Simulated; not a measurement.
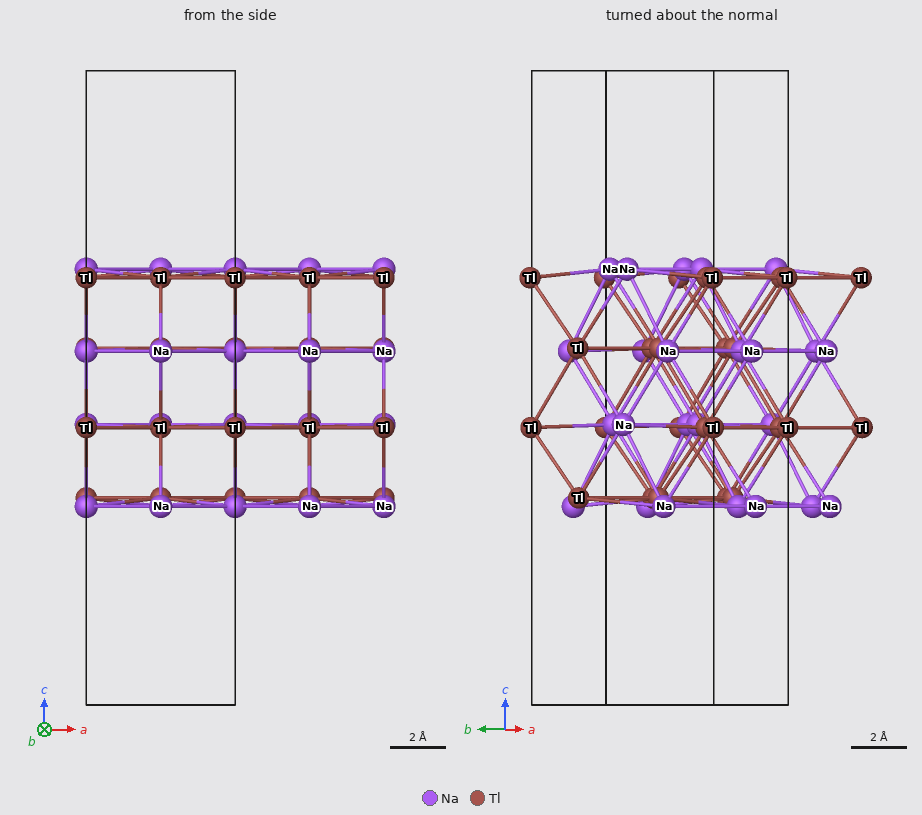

A ball-and-stick picture of a periodic slab, seen from the side and turned about the normal. The surface normal points up in side views; the box is the simulation cell. 2×1 cells are drawn in the plane, with atoms at the edges repeated.

The cell holds 8 Na, 8 Tl. The slab was cut from bulk NaTl (Fd-3m).

Q: Read the thickness off the scale bar.

A: About 9 Å from the lowest to the highest atom, with about 14 Å of vacuum to the next image.

Q: Count the planes and say what each contains, starting at the top.

A: Four planes: NaTl / NaTl / NaTl / NaTl.

Q: Give the Miller indices of the face.

A: (1 1 0).

Computed with DFT PBE, scalar-relativistic, plane waves, PAW. Settings: wavefunction cutoff 420 eV, k-grid 7×5×1, Gaussian smearing of 0.1 eV, no spin polarisation.

Q: What is the work function on either side?

A: 3.10 eV on both faces.

The structure comes from a measured structure from the Crystallography Open Database, from which, or from its relaxed cell, a slab was cut. The atoms were relaxed in a fixed cell with DFT PBE, scalar-relativistic, plane waves, PAW.

The PBE relaxation behind this (16 atoms in its input) took 4 min of wall time on 4 threads of Arm Neoverse V1, with a peak memory of 2.6 GiB. Command: `dft run input.yaml --threads 4 --pin off --max-ram 10240MiB --backend cpu --events-out ev --progress --plain --runs-dir out`. The host was shared, so the time is rough. The program was a development build.
